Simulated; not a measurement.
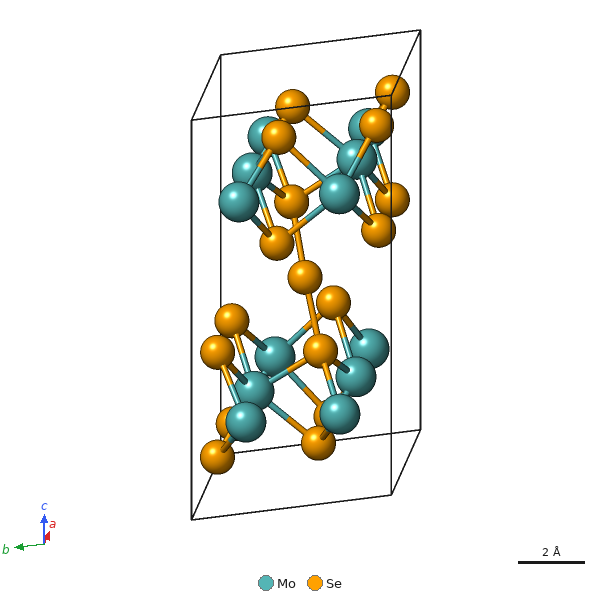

Drawn in the ball-and-stick manner and seen from a general direction. The frame is the supercell; atoms at its boundary are shown with their periodic copies. The host is MoSe2, in a cell of 24 sites, and the cell carries a charge of -2.

What defect is present?

Answer. An interstitial selenium atom. It is bonded to two Se in a nearly linear arrangement at about 2.3 to 2.4 Å. Some metal-metal contacts may not be counted.

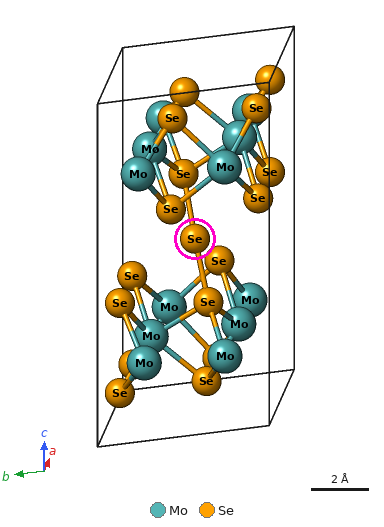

The same cell with a ring at the defect's site.

The atoms were relaxed in the host's cell with DFT PBE+D3(BJ), scalar-relativistic, plane waves, PAW.

The PBE+D3(BJ) relaxation behind this (25 atoms in its input) took 8.6 min (wall time) on 4 threads of virtual AMD Turin (Zen 5), with a peak memory of 2.6 GiB. The machine was shared, and the program was a development build.
